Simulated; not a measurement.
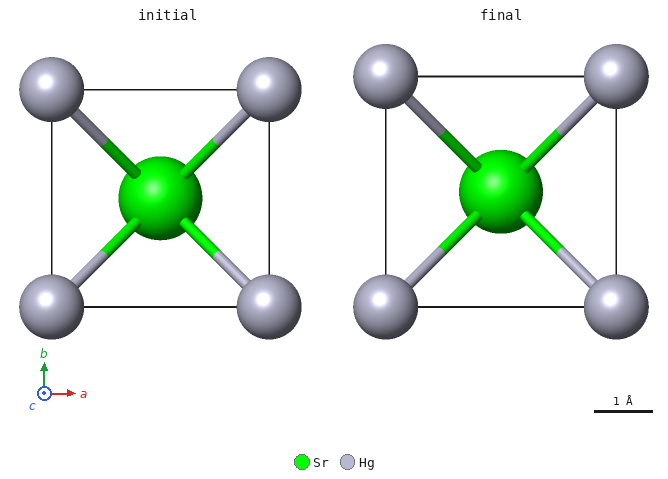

The structure of solid SrHg (a generated structure, set up in Pm-3m) (coarse preliminary run) before (left) and after (right) a relaxation, at one scale.

The picture is a ball-and-stick view of the cell of the calculation, seen along the c axis.

Case: Y → Sr on all its sites, cell and atoms relaxed.

Computed with an electronic-structure code, DFT PBE, scalar-relativistic, plane waves, PAW.

Input
```yaml
crystal:
  lattice:
    - [3.7674382779, 0.0, 0.0]
    - [0.0, 3.7674382779, 0.0]
    - [0.0, 0.0, 3.7674382779]
  atoms:
    - { symbol: Sr, position: [0.5, 0.5, 0.5] }
    - { symbol: Hg, position: [0.0, 0.0, 0.0] }
basis:
  ecutwfc: 420
kpoints:
  mp_grid: { grid: [6, 6, 6] }
hamiltonian:
  xc: pbe
scf:
  occupations: { method: gaussian, width: 0.1 }
output:
  forces: true
  stress: true
  eigenvalues: true
relax:
  adjacent_minimum: "off"
  f_tol: 0.05
  max_steps: 60
  cell: { stress_tol: 0.5 }
```

Question: Describe what moved and what it gained.

Answer: The atoms keep their places relative to the cell (all moves are under 0.005 Å). The drawn cell changes as follows: a = b = c 3.767 → 3.995 Å (+6.0 %); the volume changes by +19.2 %. Among the contacts that change: Sr1–Hg2 3.263 → 3.460 Å. The space group stays Pm-3m (No. 221). Over 2 accepted moves (3 points after the start) the energy falls by 119 meV per atom. All forces vanish by symmetry, so only the cell relaxes. The pressure goes from 8.24 to 0.40 GPa. At 1 point the geometry stayed and the basis and grid were re-selected for the new cell (energy shift of 0.7 meV per atom at most each time). The run took roughly 7 core-seconds on a shared host.
